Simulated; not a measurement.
**MnO₂: single-point calculation (part 1 of 2)**

MnO₂ (P4₂/mnm, 6 atoms in the cell), computed with DFT PBEsol+U, scalar-relativistic, plane waves, PAW, Ueff = 2 eV on Mn atom 1 d; Ueff = 2 eV on Mn atom 2 d, spin-polarised.

The structure derives from an entry of the Crystallography Open Database. It belongs to a series of runs on one base structure; here: from atoms, default search. Figures and captions count atoms from 1; the log counts them from 0 in places.

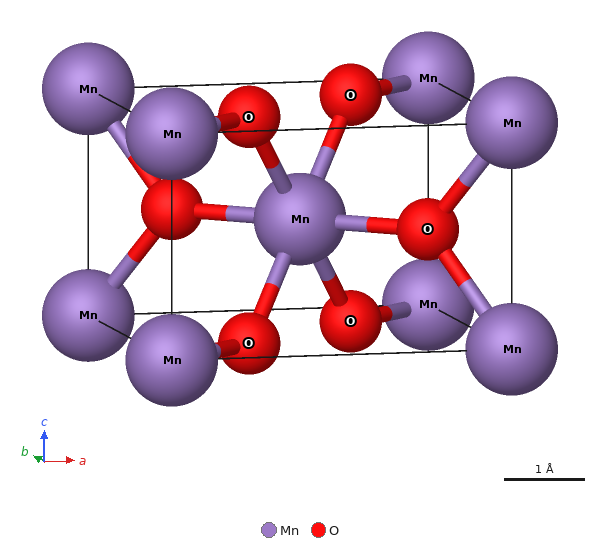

The structure as given in the input (ball-and-stick view of the cell of the calculation, seen slightly off an axis).

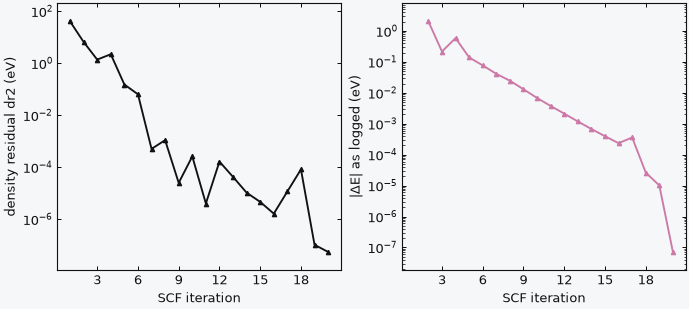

Convergence of the self-consistent field: density residual dr2 and size of the energy change against the SCF iteration. The residual falls unevenly and jumps up by a factor of two or more 5 times on the way down.

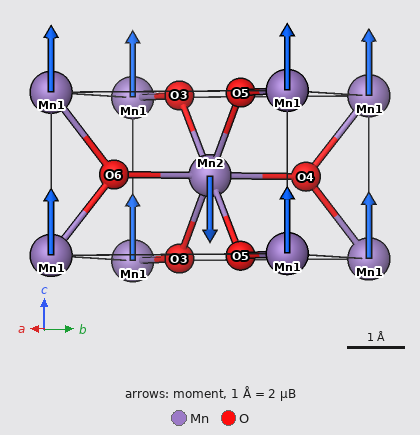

Magnetic moments of the sites as blue arrows (ball-and-stick view of the cell of the calculation, seen at an oblique angle; atoms are numbered from 1 in the order of the input); small moments hardly show. The run is collinear, so the axis drawn is arbitrary. Site moments: Mn1 (2.40 μB); Mn2 (−2.40 μB). They are counted near the atoms and needn't add up to the moment of the cell.

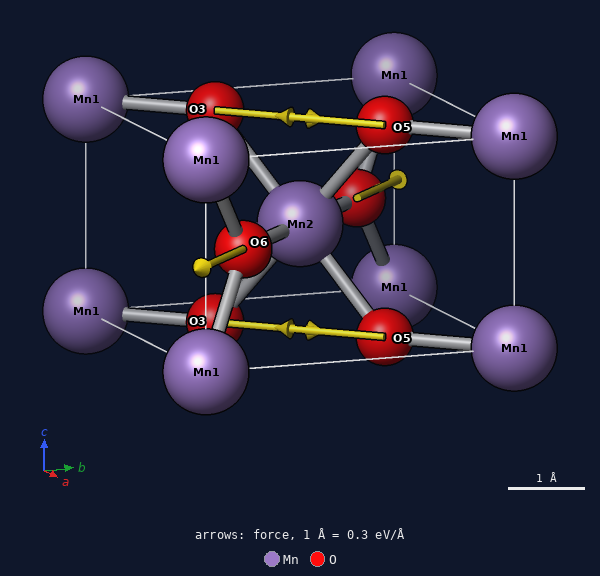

Forces on the atoms as yellow arrows (ball-and-stick view of the cell of the calculation, seen slightly off an axis; atoms are numbered from 1 in the order of the input). The largest act on all 4 O atoms (0.48 eV/Å). The geometry is not a stationary point of this energy.

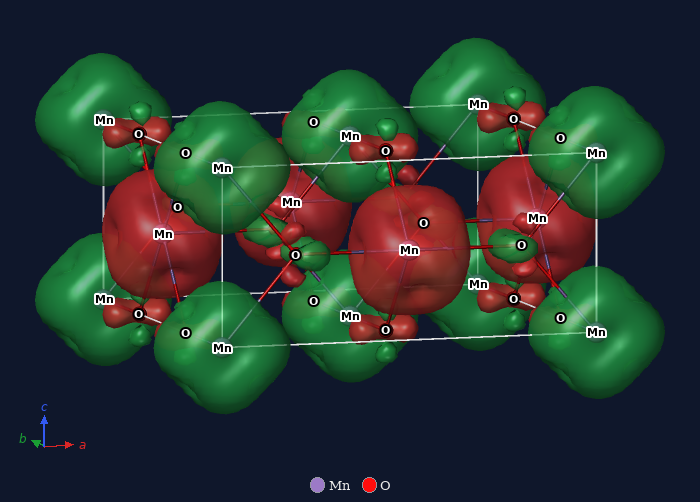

Isosurfaces of the spin density at +0.08 (green) and −0.08 e/Å³ (red), seen slightly off an axis. Sticks mark near contacts. The outline is the cell set on symmetry axes of the magnetic structure. The cell of the calculation (6 atoms) carries 0.0 μB net. The plotted fields are those of the smooth pseudo-waves, so they aren't physical inside the PAW spheres.

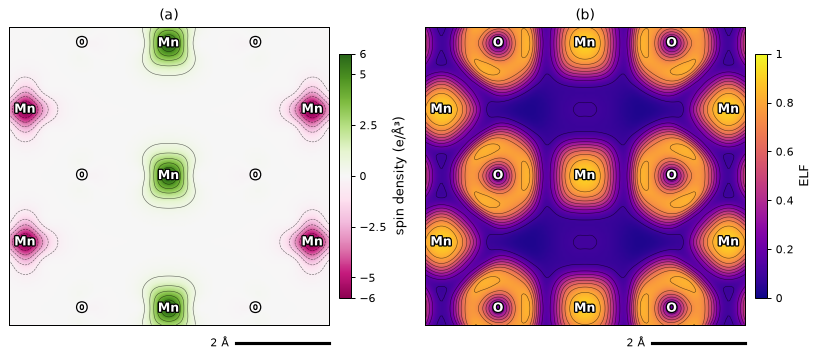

(a) magnetisation density (up minus down); (b) ELF on the (100) plane of the conventional cell of the magnetic structure. The section cuts through Mn and O sites. Mn–O (1.88 Å): the ELF is about 0.25 at the midpoint. The strong features right at Mn lie inside the PAW spheres (semicore, d or f shells) and say nothing about bonding. The cell of the calculation (6 atoms) carries 0.0 μB net.

These pictures come from the run below.

**The input**
```yaml
crystal:
  lattice:
    - [4.39599877, 0.0, 0.0]
    - [0.0, 4.39599877, 0.0]
    - [0.0, 0.0, 2.87099919]
  atoms:
    - { symbol: Mn, position: [0.0, 0.0, 0.0], spin: 3.0 }
    - { symbol: Mn, position: [0.5, 0.5, 0.5], spin: -3.0 }
    - { symbol: O, position: [0.302, 0.302, 0.0] }
    - { symbol: O, position: [0.198, 0.802, 0.5] }
    - { symbol: O, position: [0.698, 0.698, 0.0] }
    - { symbol: O, position: [0.802, 0.198, 0.5] }
basis:
  ecutwfc: 420
  ecutrho_ratio: 4
kpoints:
  mp_grid: { grid: [4, 4, 7] }
hamiltonian:
  xc: pbesol
  hubbard:
    sites: [{ site: 0, l: d, u_eff: 2.0 }, { site: 1, l: d, u_eff: 2.0 }]
scf:
  occupations: { method: gaussian, width: 0.05 }
output:
  forces: true
  stress: true
  eigenvalues: true
  populations: true
  hubbard: { sites: [{ site: 0, l: d }, { site: 1, l: d }] }
  write_density: true
  write_potential: true
  elf: true
  volumetric_format: npy
magnetization:
  spin_polarized: true
```

Launched with:
```bash
dft run input.yaml --threads 4 --pin off --max-ram 6144MiB --backend cpu --events-out ev --progress --plain --runs-dir out
```

**The program's output**
```
Mn: projections on atomic orbitals take those of the free atom [Ne] 3s2 3p6 3d5 4s2, of charge +0.00 (hamiltonian.pseudopotentials.projection_atoms); the dataset's partial waves leave at most 9.0e-7 of an orbital's norm unspanned inside its sphere
O: projections on atomic orbitals take those of the free atom [He] 2s2 2p4, of charge +0.00 (hamiltonian.pseudopotentials.projection_atoms); the dataset's partial waves leave at most 1.9e-8 of an orbital's norm unspanned inside its sphere
Engine: dft, aarch64-unknown-linux-gnu
Pseudopotentials: kind: paw
Pseudopotential: Mn, paw, valence charge 15, recommended cutoff 420 eV (normal), Mn.paw
Pseudopotential: O, paw, valence charge 6, recommended cutoff 420 eV (normal), O.paw
Functional definition: PBEsol
  exchange = pbesol_x
  correlation = pbesol_c
Crystal: 6 atoms, lattice volume = 55.482 Å³
Basis set: ecut = 420 eV, 1073 PW (Γ), exchange–correlation on 60×60×40 points (8 copies of the dense FFT grid, shifted against one another)
Bands: 36, of which v1, the nominal top of the filled ones, is band 27 counted from 1 (26 counted from 0)
Symmetry: 8 space group operations
Space group: Cmmm (ITA 65), of the structure as read, at distance tolerance 3.8e-5 Å
Magnetic group: BNS 136.498 (UNI 1158), of the structure as read, at distance tolerance 3.8e-5 Å
k-points: 28 of 112
Non-local potential: Mn, projectors of the file, l = 0: 3, l = 1: 2, l = 2: 3, l = 3: 1
Non-local potential: O, projectors of the file, l = 0: 2, l = 1: 2, l = 2: 1
PAW form: soft (Blöchl's): semilocal exchange-correlation on the pseudo side does not see the compensation charge
PAW frozen core: Mn, regenerated for the run's functional, and the local potential with it (the file was generated under x = pbe(κ = 0.804, μ = 0.2195149727645171), c = pbe(β = 0.06672455060314922))
PAW frozen core: O, regenerated for the run's functional, and the local potential with it (the file was generated under x = pbe(κ = 0.804, μ = 0.2195149727645171), c = pbe(β = 0.06672455060314922))
PAW one-centre angular grid: Mn, 590 points (default); XC on 64 Gauss nodes
PAW one-centre angular grid: O, 110 points (default); XC on 64 Gauss nodes
Initial density: superposition of atomic densities (chi_scale 0.1, normalization cell, long waves kept (reshape's long-wave potential 0.00 eV rms))
Starting moments: Σ|m| = 6 μB on 2 of 6 sites
Starting magnetic order: altermagnet, d-wave, planar spin-momentum locking; spin-degenerate planes through Γ normal to [0 1 0], [1 0 0] of the run's lattice
Initial wavefunctions: pseudopotential atomic-orbital guess
Functional: x = pbesol(κ = 0.804, μ = 0.12345679012345678), c = pbesol(β = 0.046)
```

Cost: the run behind this (6 atoms in its input) took 5.3 s on 4 threads of Arm Neoverse V1, with a peak memory of 0.46 GiB. The host was shared, and the program was a development build.
